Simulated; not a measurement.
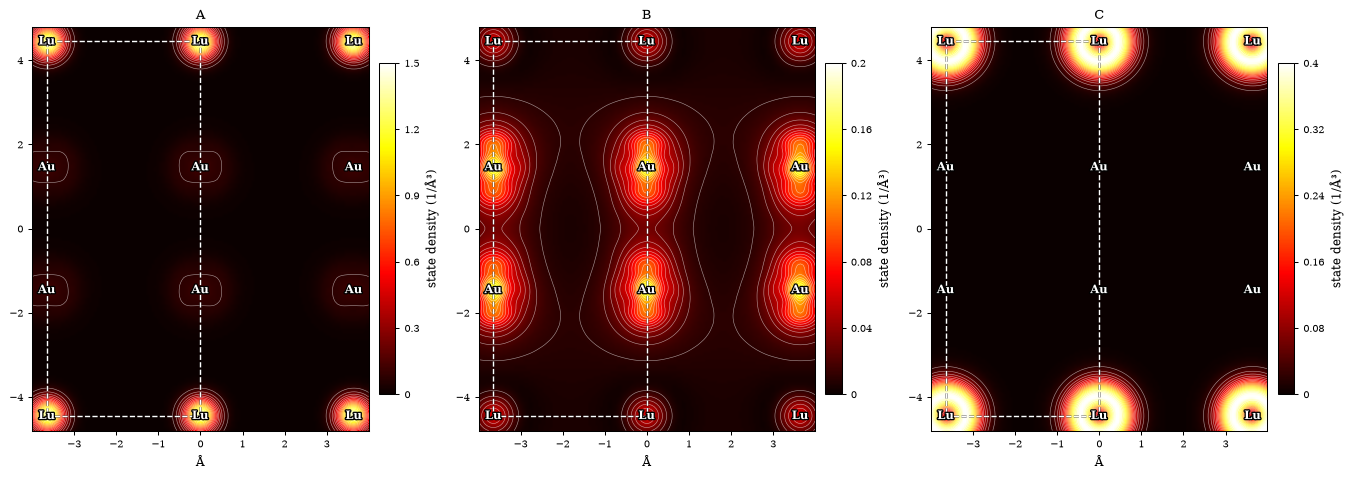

LuAu₂: densities of the states in three energy windows, on the (010) plane of the conventional cell.

Space group I4/mmm; the calculation finds a residual pressure of about 4 GPa at this fixed cell. Spin-orbit coupling, left out here, splits and shifts the levels of such heavy elements, by tenths of an eV up to several eV. The cell comes from a database of computed structures, not from a measurement.

The calculation used an electronic-structure code, DFT PBE, scalar-relativistic, plane waves, PAW.

Core electrons are frozen (PAW), so the fields are smoothed inside the atomic spheres.

**The windows, about the Fermi level, are −27.01 to −26.76 eV, −8.8 to −5.9 eV and −5.9 to −2.9 eV. Which panel shows which?**

Panel A: −5.9 to −2.9 eV, the middle third of the occupied valence band, mainly Au 5d (50 %) and Lu 4f (45 %) (semilocal functionals place f levels too near the Fermi level).
Panel B: −8.8 to −5.9 eV, the lower third of the occupied valence band, mainly Au 5d (55 %), Au 6s (25 %) and Lu 5d (10 %).
Panel C: −27.01 to −26.76 eV, a separate group of bands (semicore or deep states), mainly Lu 5p (over 95 %).
The characters are Löwdin shares on a minimal set of atomic orbitals.

Of two timed runs behind this (inputs of 3 atoms), the shorter took 29 s of wall time and the longer 64 s, on one thread of Arm Neoverse N1. Launch command: `dft run input.yaml --threads 1 --pin off --max-ram 2560MiB --backend cpu --events-out ev --progress --plain --runs-dir out`. The hosts were shared with other jobs. The program was a development build.
